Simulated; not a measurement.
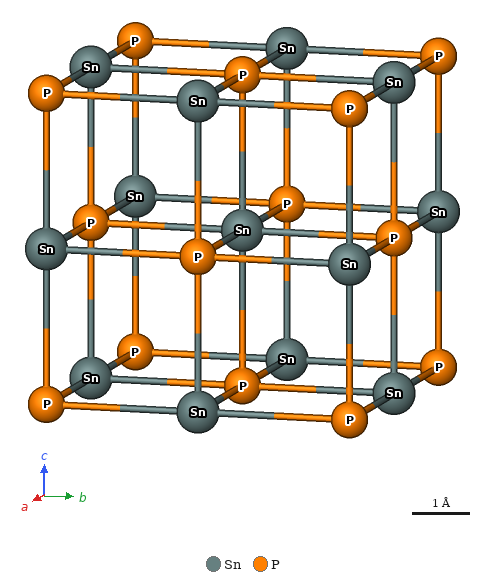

Lattice vibrations of a crystal of SnP, space group Fm-3m (No. 225), at the zone centre. The picture is a ball-and-stick view of the conventional cell (4 times the calculation's cell), seen slightly off an axis. Lengths and directions refer to the drawn axes.

These are results of DFT PBE, scalar-relativistic, plane waves, PAW, not measurements.

Input
```yaml
crystal:
  lattice:
    - [0.0, 2.797180125, 2.797180125]
    - [2.797180125, 0.0, 2.797180125]
    - [2.797180125, 2.797180125, 0.0]
  atoms:
    - { symbol: Sn, position: [0.5, 0.5, 0.5] }
    - { symbol: P, position: [0.0, 0.0, 0.0] }
basis:
  ecutwfc: 420
kpoints:
  mp_grid: { grid: [18, 18, 18] }
hamiltonian:
  xc: pbe
scf:
  occupations: { method: fermi_dirac, width: 0.15 }
output:
  eigenvalues: true
phonons:
  method: dfpt
  eigenvectors: true
```

Run as
```bash
dft run input.yaml --threads 1 --pin off --max-ram 2560MiB --backend cpu --events-out ev --progress --plain --runs-dir out
```

The frequencies depend somewhat on the k-mesh and the smearing.

Which optical modes does it have, at what frequencies, and is it stable there?

The calculation's cell holds 2 atoms, so there are 3 optical modes, in 1 level. The optical modes span T₁u. No level is unstable.

| level | symmetry | frequency (cm⁻¹) | activity |
| --- | --- | --- | --- |
| 1 | T₁u | 112 | infrared-active |

The crystal is a metal, so free carriers screen the infrared response.

The modes drawn as arrows (one member of each degenerate set):

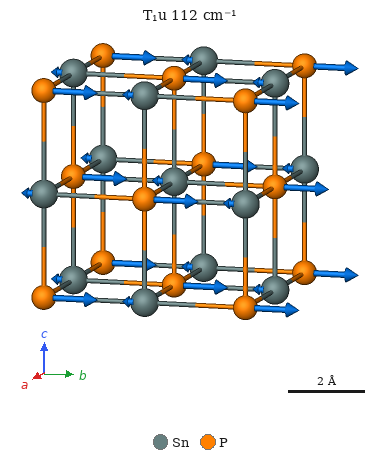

Run time: the PBE phonon run behind this took 70 s of wall time on one thread of Intel Xeon at 2.7 GHz, with a peak memory of 1.1 GiB. The host was shared, and the program was a development build.
